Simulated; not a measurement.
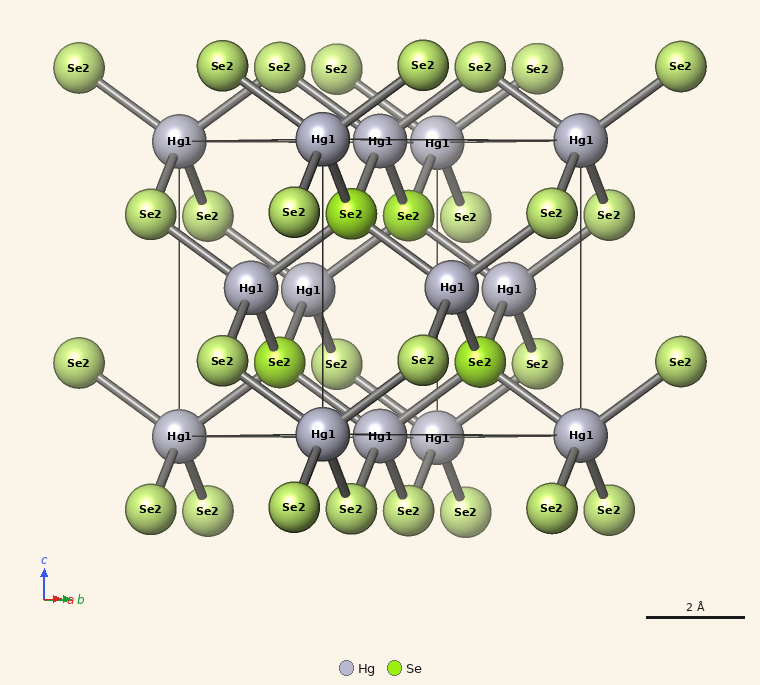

Fig. 1: The input geometry (ball-and-stick view of the cell 4 times as large as that of the calculation, set on its symmetry axes, seen at an oblique angle; neighbours outside the cell are drawn fainter; atoms are numbered from 1 in the order of the input). An atom can appear more than once, as a periodic image.

Geometry relaxation of HgSe (part 1 of 2)

HgSe (F-43m, 2 atoms in the cell), computed with DFT r2SCAN, scalar-relativistic, plane waves, PAW, no spin polarisation.

The structure derives from an entry of the Crystallography Open Database. Figures and captions count atoms from 1; the log counts them from 0 in places.

## Output
```
Engine: dft, x86_64-unknown-linux-gnu
Pseudopotentials: kind: paw
Pseudopotential: Hg, paw, valence charge 20, recommended cutoff 500 eV (meta_gga), Hg.paw
Pseudopotential: Se, paw, valence charge 16, recommended cutoff 500 eV (meta_gga), Se.paw
Functional definition: r2SCAN
  parameter k0 = 0.174
  parameter k1 = 0.065
  parameter a1 = 4.9479
  exchange = r2scan_x(k0 = k0, k1 = k1, a1 = a1)
  correlation = r2scan_c
Crystal: 2 atoms, lattice volume = 55.967 Å³
Basis set: ecut = 500 eV, 1411 PW (Γ), exchange–correlation on 128×128×128 points (64 copies of the dense FFT grid, shifted against one another)
Bands: 22, of which v1, the nominal top of the filled ones, is band 18 counted from 1 (17 counted from 0)
Symmetry: 24 space group operations
Space group: F-43m (ITA 216), of the structure as read, at distance tolerance 3.8e-5 Å
k-points: 72 of 1728 (time reversal used)
Non-local potential: Hg, projectors of the file, l = 0: 3, l = 1: 2, l = 2: 2, l = 3: 1
Non-local potential: Se, projectors of the file, l = 0: 2, l = 1: 2, l = 2: 3, l = 3: 1
PAW form: soft (Blöchl's): semilocal exchange-correlation on the pseudo side does not see the compensation charge
PAW frozen core: Hg, regenerated for the run's functional (the file was generated under x = pbe(κ = 0.804, μ = 0.2195149727645171), c = pbe(β = 0.06672455060314922))
PAW frozen core: Se, regenerated for the run's functional (the file was generated under x = pbe(κ = 0.804, μ = 0.2195149727645171), c = pbe(β = 0.06672455060314922))
PAW one-centre angular grid: Hg, 590 points (default); XC on 160 Gauss nodes
PAW one-centre angular grid: Se, 590 points (default); XC on 160 Gauss nodes
Initial density: superposition of atomic densities (neutral atoms: chi_scale 0, normalization atom), corrected by the library's trained network
Initial wavefunctions: pseudopotential atomic-orbital guess
Functional: x = r2scan, c = r2scan; τ floored in thin density (d = 2e-4 eV/Å³)
SCF iter   1: F=—  HF=-19306.426672 eV  |F-HF|=—  |Δ(HF+E_count)|=         —  Δρ=6.53e-3  dr2=1.45e-2  dr2_τ=2.16e-2  ethr=1.77e-3  ⟨swp⟩=5.8  Hψ=6802  notcnv=0
preconditioner: auto → none  [insulator: Δε(μ)=0.523 eV  Ē_g=11.991 eV  σ=0.100 eV  W_gap=0.82  n_scr=14 (ndim 8)  ℏωp=21.1 eV  f_vac=0.199  D(μ)=0.03/eV (n_scr^D=0)  ε∞_Penn≈4.1]
SCF iter   2: F=—  HF=-19306.430447 eV  |F-HF|=—  |Δ(HF+E_count)|=   3.78e-3  Δρ=2.88e-3  dr2=1.67e-3  dr2_τ=9.40e-4  ethr=4.03e-5  ⟨swp⟩=2.3  Hψ=3273  notcnv=0
SCF iter   3: F=—  HF=-19306.430620 eV  |F-HF|=—  |Δ(HF+E_count)|=   1.73e-4  Δρ=1.34e-3  dr2=3.35e-4  dr2_τ=5.79e-5  ethr=4.64e-6  ⟨swp⟩=2.0  Hψ=2159  notcnv=0
SCF iter   4: F=—  HF=-19306.430695 eV  |F-HF|=—  |Δ(HF+E_count)|=   7.54e-5  Δρ=2.12e-4  dr2=2.00e-5  dr2_τ=3.03e-6  ethr=9.30e-7  ⟨swp⟩=2.6  Hψ=2592  notcnv=0
SCF iter   5: F=—  HF=-19306.430684 eV  |F-HF|=—  |Δ(HF+E_count)|=   1.12e-5  Δρ=3.60e-5  dr2=2.52e-7  dr2_τ=2.67e-8  ethr=5.55e-8  ⟨swp⟩=2.0  Hψ=2593  notcnv=0
SCF iter   6: F=-19306.430684 eV  HF=-19306.430684 eV  |F-HF|=2.16e-9  |Δ(HF+E_count)|=   2.72e-7  Δρ=9.00e-6  dr2=2.56e-8  dr2_τ=3.72e-9  ethr=2.78e-10  ⟨swp⟩=9.7  Hψ=10758  notcnv=0
SCF 1 converged in 6 iterations: F = -19306.430684 eV  dr2 = 2.56e-8
  greatest PAW one-centre occupation: 1.001 electrons in one spin orbital (limit 2), on the Hg atom at site 0 (counted from 0), in its partial waves of l = 0
relax step   1: F+E_penalty+E_count = -19306.43068445 eV  Δ(F+E_penalty+E_count) = +0.000e0 eV  max|allowed force component| = 7.864e-17 eV/Å  Δτ_max = 0.0000 Å  P = +3.123 GPa  Ω = 55.967 Å³  (6 SCF iters, dr2 threshold 1.00e-7 eV, accepted)
Crystal: 2 atoms, lattice volume = 60.260 Å³
Basis set: ecut = 500 eV, 1471 PW (Γ), exchange–correlation on 128×128×128 points (64 copies of the dense FFT grid, shifted against one another)
Initial density: handed on by an earlier stage of this run
Initial wavefunctions: those handed on with the density
iter 1 solved again at ethr=2.52e-5 eV; its pass at ethr=3.10e-3 eV (dr2=9.09e-3 eV) is discarded
SCF iter   1: F=—  HF=-19306.254752 eV  |F-HF|=—  |Δ(HF+E_count)|=         —  Δρ=4.03e-3  dr2=9.62e-3  dr2_τ=1.86e-1  ethr=2.52e-5  ⟨swp⟩=1.8  Hψ=9256  notcnv=0
preconditioner: auto → none  [insulator: Δε(μ)=0.520 eV  Ē_g=11.492 eV  σ=0.100 eV  W_gap=0.85  n_scr=14 (ndim 8)  ℏωp=20.3 eV  f_vac=0.216  D(μ)=0.03/eV (n_scr^D=0)  ε∞_Penn≈4.1]
SCF iter   2: F=—  HF=-19306.456893 eV  |F-HF|=—  |Δ(HF+E_count)|=   2.02e-1  Δρ=2.71e-3  dr2=5.89e-3  dr2_τ=2.97e-4  ethr=2.52e-5  ⟨swp⟩=2.3  Hψ=3203  notcnv=0
SCF iter   3: F=—  HF=-19306.455320 eV  |F-HF|=—  |Δ(HF+E_count)|=   1.57e-3  Δρ=1.43e-3  dr2=1.31e-3  dr2_τ=2.56e-5  ethr=1.64e-5  ⟨swp⟩=2.0  Hψ=1716  notcnv=0
SCF iter   4: F=—  HF=-19306.455121 eV  |F-HF|=—  |Δ(HF+E_count)|=   1.99e-4  Δρ=3.47e-4  dr2=5.52e-5  dr2_τ=1.10e-5  ethr=3.63e-6  ⟨swp⟩=2.0  Hψ=2233  notcnv=0
SCF iter   5: F=—  HF=-19306.455126 eV  |F-HF|=—  |Δ(HF+E_count)|=   5.42e-6  Δρ=2.65e-4  dr2=6.28e-5  dr2_τ=2.30e-6  ethr=1.53e-7  ⟨swp⟩=2.0  Hψ=2593  notcnv=0
SCF iter   6: F=—  HF=-19306.455111 eV  |F-HF|=—  |Δ(HF+E_count)|=   1.55e-5  Δρ=1.36e-4  dr2=1.28e-5  dr2_τ=1.90e-7  ethr=1.53e-7  ⟨swp⟩=2.0  Hψ=1731  notcnv=0
SCF iter   7: F=—  HF=-19306.455107 eV  |F-HF|=—  |Δ(HF+E_count)|=   3.36e-6  Δρ=5.86e-5  dr2=2.27e-6  dr2_τ=3.84e-8  ethr=3.57e-8  ⟨swp⟩=2.0  Hψ=1711  notcnv=0
SCF iter   8: F=-19306.455107 eV  HF=-19306.455107 eV  |F-HF|=7.19e-8  |Δ(HF+E_count)|=   5.41e-7  Δρ=1.32e-5  dr2=1.28e-7  dr2_τ=2.17e-9  ethr=5.56e-10  ⟨swp⟩=6.7  Hψ=10830  notcnv=0
SCF 2 converged in 8 iterations: F = -19306.455107 eV  dr2 = 1.28e-7
relax step   2: F+E_penalty+E_count = -19306.45510681 eV  Δ(F+E_penalty+E_count) = -2.442e-2 eV  max|allowed force component| = 3.354e-17 eV/Å  Δτ_max = 0.0000 Å  P = -0.940 GPa  Ω = 60.260 Å³  energy of the carried Pulay correction = -9.132e-4 eV  (8 SCF iters, dr2 threshold 2.00e-7 eV, accepted)
Crystal: 2 atoms, lattice volume = 59.209 Å³
Basis set: ecut = 500 eV, 1459 PW (Γ), exchange–correlation on 128×128×128 points (64 copies of the dense FFT grid, shifted against one another)
iter 1 solved again at ethr=1.05e-6 eV; its pass at ethr=3.10e-3 eV (dr2=3.78e-4 eV) is discarded
SCF iter   1: F=—  HF=-19306.446374 eV  |F-HF|=—  |Δ(HF+E_count)|=         —  Δρ=8.05e-4  dr2=4.02e-4  dr2_τ=1.01e-2  ethr=1.05e-6  ⟨swp⟩=2.1  Hψ=9094  notcnv=0
preconditioner: auto → none  [insulator: Δε(μ)=0.460 eV  Ē_g=11.638 eV  σ=0.100 eV  W_gap=0.84  n_scr=14 (ndim 8)  ℏωp=20.5 eV  f_vac=0.208  D(μ)=0.03/eV (n_scr^D=0)  ε∞_Penn≈4.1]
SCF iter   2: F=—  HF=-19306.458858 eV  |F-HF|=—  |Δ(HF+E_count)|=   1.25e-2  Δρ=5.57e-4  dr2=2.53e-4  dr2_τ=1.45e-5  ethr=1.05e-6  ⟨swp⟩=2.3  Hψ=2924  notcnv=0
SCF iter   3: F=—  HF=-19306.458792 eV  |F-HF|=—  |Δ(HF+E_count)|=   6.62e-5  Δρ=3.09e-4  dr2=5.77e-5  dr2_τ=1.64e-6  ethr=7.04e-7  ⟨swp⟩=2.0  Hψ=1722  notcnv=0
SCF iter   4: F=—  HF=-19306.458790 eV  |F-HF|=—  |Δ(HF+E_count)|=   1.44e-6  Δρ=8.63e-5  dr2=3.33e-6  dr2_τ=6.39e-7  ethr=1.60e-7  ⟨swp⟩=2.0  Hψ=2233  notcnv=0
SCF iter   5: F=—  HF=-19306.458790 eV  |F-HF|=—  |Δ(HF+E_count)|=   1.44e-8  Δρ=5.54e-5  dr2=2.89e-6  dr2_τ=1.46e-7  ethr=9.25e-9  ⟨swp⟩=2.0  Hψ=2593  notcnv=0
SCF iter   6: F=—  HF=-19306.458790 eV  |F-HF|=—  |Δ(HF+E_count)|=   6.64e-7  Δρ=2.75e-5  dr2=5.74e-7  dr2_τ=6.38e-9  ethr=8.03e-9  ⟨swp⟩=2.0  Hψ=1716  notcnv=0
SCF iter   7: F=-19306.458790 eV  HF=-19306.458790 eV  |F-HF|=4.52e-8  |Δ(HF+E_count)|=   1.41e-7  Δρ=1.12e-5  dr2=8.83e-8  dr2_τ=1.52e-9  ethr=5.56e-10  ⟨swp⟩=8.8  Hψ=9998  notcnv=0
SCF 3 converged in 7 iterations: F = -19306.458790 eV  dr2 = 8.83e-8
relax step   3: F+E_penalty+E_count = -19306.45878959 eV  Δ(F+E_penalty+E_count) = -3.683e-3 eV  max|allowed force component| = 2.660e-17 eV/Å  Δτ_max = 0.0000 Å  P = -0.102 GPa  Ω = 59.209 Å³  energy of the carried Pulay correction = -6.959e-4 eV  (7 SCF iters, dr2 threshold 2.00e-7 eV, accepted)
Crystal: 2 atoms, lattice volume = 59.084 Å³
iter 1 solved again at ethr=1.97e-8 eV; its pass at ethr=3.10e-3 eV (dr2=7.11e-6 eV) is discarded
SCF iter   1: F=—  HF=-19306.458679 eV  |F-HF|=—  |Δ(HF+E_count)|=         —  Δρ=1.12e-4  dr2=7.86e-6  dr2_τ=1.46e-4  ethr=1.97e-8  ⟨swp⟩=2.0  Hψ=8065  notcnv=0
preconditioner: auto → none  [insulator: Δε(μ)=0.475 eV  Ē_g=11.638 eV  σ=0.100 eV  W_gap=0.84  n_scr=14 (ndim 8)  ℏωp=20.5 eV  f_vac=0.208  D(μ)=0.03/eV (n_scr^D=0)  ε∞_Penn≈4.1]
SCF iter   2: F=—  HF=-19306.458855 eV  |F-HF|=—  |Δ(HF+E_count)|=   1.76e-4  Δρ=6.76e-5  dr2=3.84e-6  dr2_τ=2.44e-7  ethr=1.97e-8  ⟨swp⟩=2.3  Hψ=2877  notcnv=0
SCF iter   3: F=—  HF=-19306.458854 eV  |F-HF|=—  |Δ(HF+E_count)|=   9.90e-7  Δρ=3.48e-5  dr2=7.46e-7  dr2_τ=1.89e-8  ethr=1.07e-8  ⟨swp⟩=2.0  Hψ=1752  notcnv=0
SCF iter   4: F=—  HF=-19306.458854 eV  |F-HF|=—  |Δ(HF+E_count)|=   6.32e-8  Δρ=9.71e-6  dr2=4.59e-8  dr2_τ=8.75e-9  ethr=2.07e-9  ⟨swp⟩=2.0  Hψ=2233  notcnv=0
SCF iter   5: F=—  HF=-19306.458854 eV  |F-HF|=—  |Δ(HF+E_count)|=   1.00e-9  Δρ=5.52e-6  dr2=2.89e-8  dr2_τ=1.58e-9  ethr=7.17e-11  ⟨swp⟩=8.1  Hψ=9329  notcnv=0
SCF iter   6: F=-19306.458854 eV  HF=-19306.458854 eV  |F-HF|=3.84e-9  |Δ(HF+E_count)|=   6.65e-9  Δρ=2.85e-6  dr2=6.06e-9  dr2_τ=7.26e-11  ethr=7.17e-11  ⟨swp⟩=7.0  Hψ=7937  notcnv=0
SCF 4 converged in 6 iterations: F = -19306.458854 eV  dr2 = 6.06e-9
relax step   4: F+E_penalty+E_count = -19306.45885361 eV  Δ(F+E_penalty+E_count) = -6.402e-5 eV  max|allowed force component| = 2.660e-17 eV/Å  Δτ_max = 0.0000 Å  P = +0.004 GPa  Ω = 59.084 Å³  energy of the carried Pulay correction = -6.698e-4 eV  (6 SCF iters, dr2 threshold 2.58e-8 eV, accepted)
Initial wavefunctions: pseudopotential atomic-orbital guess (no wavefunctions were taken with the density)
iter 1 solved again at ethr=6.82e-8 eV; its pass at ethr=3.10e-3 eV (dr2=2.46e-5 eV) is discarded
SCF iter   1: F=—  HF=-19306.457630 eV  |F-HF|=—  |Δ(HF+E_count)|=         —  Δρ=5.13e-4  dr2=3.80e-6  dr2_τ=8.79e-6  ethr=6.82e-8  ⟨swp⟩=3.1  Hψ=10975  notcnv=0
preconditioner: auto → none  [insulator: Δε(μ)=0.477 eV  Ē_g=11.640 eV  σ=0.100 eV  W_gap=0.84  n_scr=14 (ndim 8)  ℏωp=20.5 eV  f_vac=0.208  D(μ)=0.03/eV (n_scr^D=0)  ε∞_Penn≈4.1]
SCF iter   2: F=—  HF=-19306.459551 eV  |F-HF|=—  |Δ(HF+E_count)|=   1.92e-3  Δρ=2.56e-4  dr2=8.96e-7  dr2_τ=1.92e-5  ethr=1.06e-8  ⟨swp⟩=2.1  Hψ=2240  notcnv=0
SCF iter   3: F=—  HF=-19306.459609 eV  |F-HF|=—  |Δ(HF+E_count)|=   5.71e-5  Δρ=2.19e-5  dr2=5.01e-8  dr2_τ=1.33e-7  ethr=2.49e-9  ⟨swp⟩=2.0  Hψ=2233  notcnv=0
SCF iter   4: F=—  HF=-19306.459609 eV  |F-HF|=—  |Δ(HF+E_count)|=   6.79e-8  Δρ=5.41e-6  dr2=1.06e-8  dr2_τ=6.37e-9  ethr=1.39e-10  ⟨swp⟩=3.0  Hψ=2854  notcnv=0
SCF iter   5: F=—  HF=-19306.459609 eV  |F-HF|=—  |Δ(HF+E_count)|=   1.27e-9  Δρ=1.42e-6  dr2=6.86e-10  dr2_τ=1.45e-10  ethr=2.95e-11  ⟨swp⟩=2.0  Hψ=2161  notcnv=0
SCF iter   6: F=-19306.459609 eV  HF=-19306.459609 eV  |F-HF|=2.91e-11  |Δ(HF+E_count)|=  5.06e-10  Δρ=1.38e-7  dr2=1.03e-11  dr2_τ=2.03e-12  ethr=1.00e-12  ⟨swp⟩=4.1  Hψ=8006  notcnv=0
SCF 5 converged in 6 iterations: F = -19306.459609 eV  dr2 = 1.03e-11
relax step   5: F+E_penalty+E_count = -19306.45960867 eV  Δ(F+E_penalty+E_count) = -7.551e-4 eV  max|allowed force component| = 3.354e-17 eV/Å  Δτ_max = 0.0000 Å  P = +0.013 GPa  Ω = 59.084 Å³  stress off target by 1.26e-2 GPa  SCF on the basis re-selected at this cell (its energy is not comparable with the rows above)  (6 SCF iters)
```

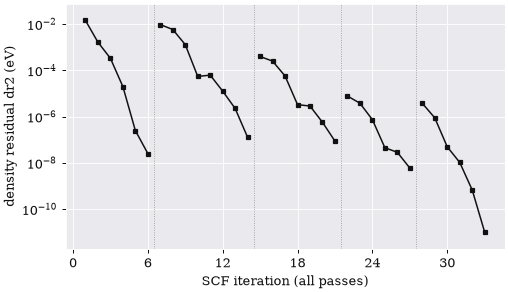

Fig. 2: Convergence of the self-consistent field: density residual dr2 against the SCF iteration. The dotted lines part the SCF passes of the relaxation: geometry steps, rejected trials and re-solves on a re-selected basis. The 5 passes take 6 to 8 iterations each, 33 in all.

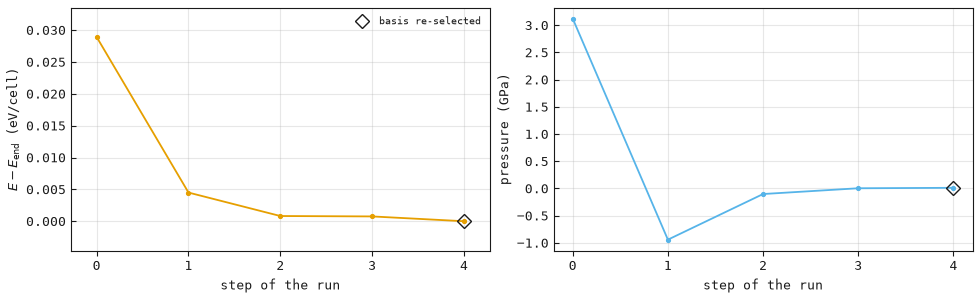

Fig. 3: Progress of the relaxation, step by step (the first geometry is step 0 here and step 1 in the log).

Timing: the r2SCAN cell relaxation behind this (2 atoms in its input) took 43 s (wall time) on 2 threads of AMD EPYC 7R43 (Zen 3), with a peak memory of 0.63 GiB. Launch command: `dft run input.yaml --threads 2 --pin off --max-ram 5120MiB --backend cpu --events-out ev --progress --plain --runs-dir out`. The host was shared, so the time is rough. The program was a development build.
